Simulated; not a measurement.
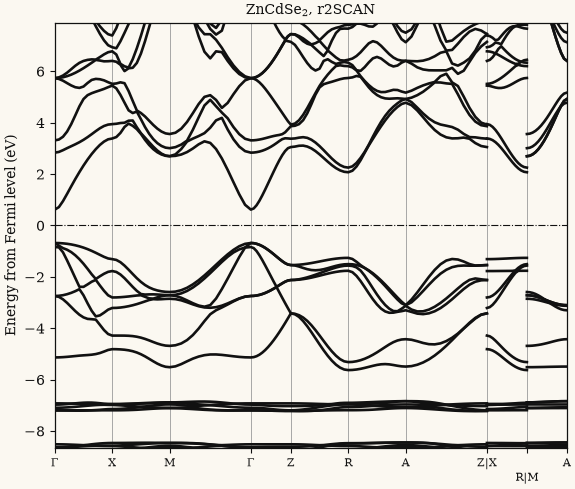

Describe the figure.

Band structure of ZnCdSe2, space group P-4m2, 4 atoms in the cell (a = 4.150 Å, c = 5.962 Å (tetragonal axes)). Computed with an electronic-structure code: r2SCAN, built-in PAW, no spin polarisation, no spin-orbit coupling, 7×7×5 k mesh, 500 eV cutoff. Energies are counted from the Fermi level.

A semiconductor. The gap along this path is 1.30 eV and direct: both edges lie at Γ. Two bands meet at the valence-band top at Γ: it is doubly degenerate (spin aside). The next level lies only 0.16 eV lower. The top valence band spans 2.4 eV and the lowest conduction band 4.2 eV. The direct gaps are 7.88 eV at A, 3.33 eV at R and 4.59 eV at Z.

Spin-orbit coupling is left out, which matters for Se. The PAW data sets were made with another functional. LDA, GGA and most meta-GGA functionals understate gaps. The cell comes from a database of computed structures, and whether it is the stable form of this composition wasn't checked.

Cost: a run of the r2SCAN band structure behind this (4 atoms in its input) took 55 s of wall time on one thread of Intel Xeon at 2.3 GHz, with a peak memory of 0.74 GiB. The host was shared with other jobs. The program was a development build.
